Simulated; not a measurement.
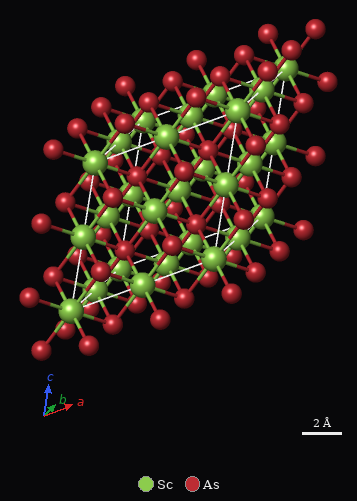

Starting frame of a dynamics run of a 16-atom cell of ScAs (set up in Fm-3m). A ball-and-stick model of the reduced simulation cell, seen slightly off an axis. Bonds to atoms that aren't drawn are left out. Lengths and directions refer to the drawn axes.

Theory: DFT PBE, scalar-relativistic, plane waves, PAW.

The input:
```yaml
crystal:
  lattice:
    - [-5.5946155566, 5.5946155566, 0.0]
    - [0.0, 5.5946155566, -5.5946155566]
    - [-5.5946155566, 0.0, -5.5946155566]
  atoms:
    - { symbol: Sc, position: [0.0, 0.5, 0.5] }
    - { symbol: Sc, position: [0.0, 0.0, 0.5] }
    - { symbol: Sc, position: [0.0, 0.5, 0.0] }
    - { symbol: Sc, position: [0.0, 0.0, 0.0] }
    - { symbol: Sc, position: [0.5, 0.5, 0.5] }
    - { symbol: Sc, position: [0.5, 0.0, 0.5] }
    - { symbol: Sc, position: [0.5, 0.5, 0.0] }
    - { symbol: Sc, position: [0.5, 0.0, 0.0] }
    - { symbol: As, position: [0.25, 0.75, 0.75] }
    - { symbol: As, position: [0.25, 0.25, 0.75] }
    - { symbol: As, position: [0.25, 0.75, 0.25] }
    - { symbol: As, position: [0.25, 0.25, 0.25] }
    - { symbol: As, position: [0.75, 0.75, 0.75] }
    - { symbol: As, position: [0.75, 0.25, 0.75] }
    - { symbol: As, position: [0.75, 0.75, 0.25] }
    - { symbol: As, position: [0.75, 0.25, 0.25] }
basis:
  ecutwfc: 420
kpoints:
  mp_grid: { grid: [2, 2, 2], shift: [0.5, 0.5, 0.5] }
hamiltonian:
  xc: pbe
scf:
  occupations: { method: fermi_dirac, width: 0.1551 }
  lower_state_search: "off"
  convergence: { dr2_threshold: 1.0e-07 }
output:
  forces: true
  stress: true
md:
  timestep: 1.5
  n_steps: 25
  ensemble: nve
  temperature: 1800.0
  initial_velocities: maxwell_boltzmann
  seed: 72564
```

Launched with:
```bash
dft run input.yaml --threads 4 --pin off --max-ram 5120MiB --backend cpu --events-out ev --progress --plain --runs-dir out
```

**Predict how the run goes.**

The mean temperature in the second half is 690 K (standard deviation 249 K). The potential energy still changes at the end, so equilibrium isn't shown. The potential energy in the second half lies on average 135 meV per atom above the first frame. The mean pressure there is −0.8 GPa. In the second half of the run the atoms are, in the root-mean-square, this far from where they began (common drift taken out): As 0.21 Å, Sc 0.20 Å. The run lasts only 38 fs, too short to tell vibration from diffusion. The total energy stays between 0 and 0.13 meV per atom of its start. A straight-line fit has a slope that amounts to +0.16 meV per atom over 38 fs (0.1 % of the mean kinetic energy), and the ripple about it is under 0.1 % of the kinetic energy's fluctuation. With a drift under 2 % and a ripple under 7 %, the integration is accurate.

Along the run (each row but the first and the last is the mean over the interval that it begins):

| time (fs) | potential energy (meV/atom) | T (K) | p (GPa) |
| --- | --- | --- | --- |
| 0.0 | 0.0 | 1800 | -3.2 |
| 6.0 | 16.7 | 1662 | -2.9 |
| 12.0 | 46.3 | 1418 | -2.4 |
| 18.0 | 85.5 | 1095 | -1.7 |
| 24.0 | 125.9 | 762 | -1.0 |
| 30.0 | 157.6 | 501 | -0.5 |
| 36.0 | 170.3 | 396 | -0.2 |

The paths of the atoms, magnified 2 times:

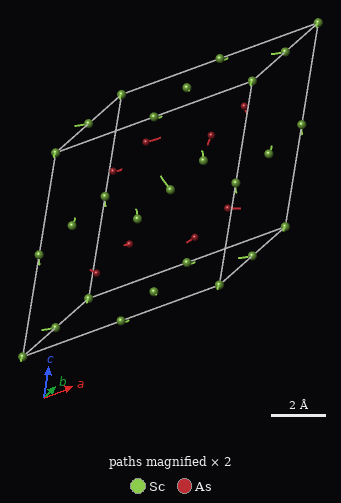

The run took 3.3 min on 4 threads of Arm Neoverse N1, on a shared host, peak memory 1.2 GiB.
